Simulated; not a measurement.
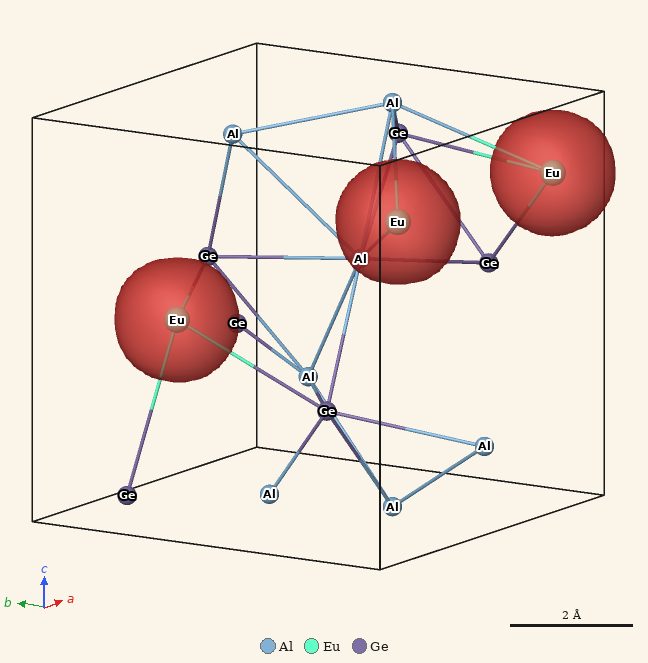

*EuAl$_{2}$Ge$_{2}$ (amorphous cell). Isosurfaces of the spin density (up minus down) at +0.1 (red) and −0.1 e/Å³ (blue), seen at an oblique angle. Sticks mark near contacts.*

Not relaxed (largest force 1.3 eV/Å); no Hubbard U on the f states and no spin–orbit coupling; spin-polarised.

Theory: DFT PBEsol, scalar-relativistic, plane waves, PAW.

In a PAW calculation such maps are meaningful between the atoms, not at the nuclei.

> Where is the spin, and how is it ordered?

The largest spin moments sit on Eu: +6.6 μB (×3) in one cell of 15 atoms: parallel moments (a ferromagnetic arrangement) in this solution. The cell of the calculation (15 atoms) carries 20.9 μB of net spin moment. Only one sign reaches the isovalue.

Timing: the PBEsol single point behind this (15 atoms in its input) needed 33 s on 8 threads of Arm Neoverse V2, with a peak memory of 2.1 GiB. The host was shared, so the time is rough. The program was a development build.
